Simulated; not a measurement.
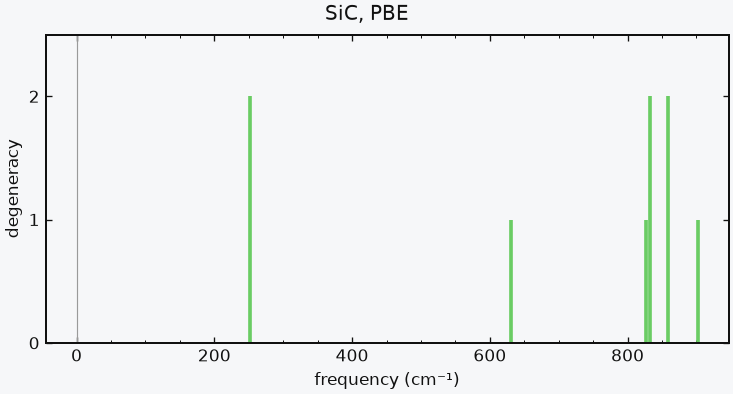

Plotted: zone-centre optical phonon frequencies (the three acoustic modes are left out) for SiC, space group P6_3mc (No. 186).

Structure:
```
Si C
1.0
     3.00436    0.00000    0.00000
    -1.50218    2.60185    0.00000
     0.00000    0.00000    4.92661
Si C
2 2
Direct
  0.33333 0.66667 0.00460
  0.66667 0.33333 0.50460
  0.33333 0.66667 0.38040
  0.66667 0.33333 0.88040
```

Calculation: harmonic phonon frequencies at the zone centre with atoms at rest in the given cell, without the long-range term of polar modes, the three translations left out, imaginary frequencies are negative; plane waves with PAW datasets, Γ-centred k mesh. Level: PBE, no spin polarisation.

wave cutoff 420 eV; k mesh 12×12×6; occupations fixed; pressure 22 GPa; phonon method linear response.

This calculation gives: highest mode 902.0 cm⁻¹ and lowest optical mode 252.5 cm⁻¹.

Now the cell is expanded by 6.7 % in volume, to 10.27 Å³/atom, with shape and atoms relaxed (pressure 5 GPa against 22). How do these quantities change?

The highest mode falls from 902.0 to 836.3 cm⁻¹ (−7.3 %) and the lowest optical mode rises from 252.5 to 256.0 cm⁻¹ (+1.4 %). The shift of the highest mode amounts to a Grüneisen parameter of 1.17.

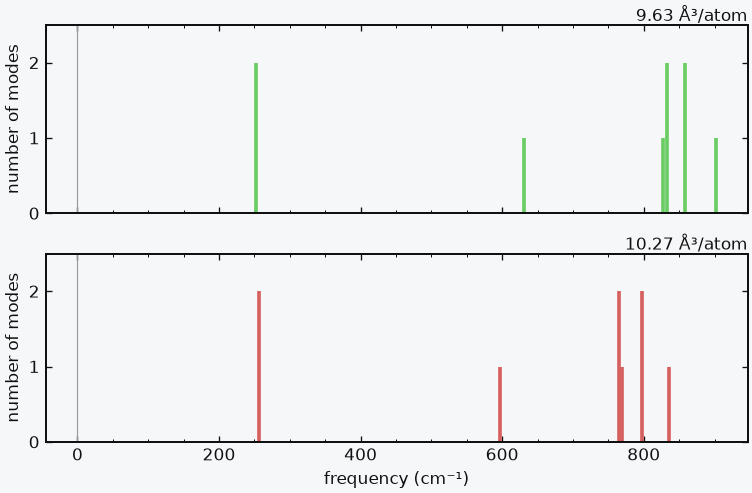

The two results together.

Run times: of two timed runs behind this (PBE phonon), the shorter needed 89 s of wall time and the longer 90 s, on one thread of Intel Xeon Platinum 8375C (Ice Lake). Launch command: `dft run input.yaml --threads 1 --pin off --max-ram 3072MiB --backend cpu --events-out ev --progress --plain --runs-dir out`. The hosts were shared with other jobs. The program was a development build.
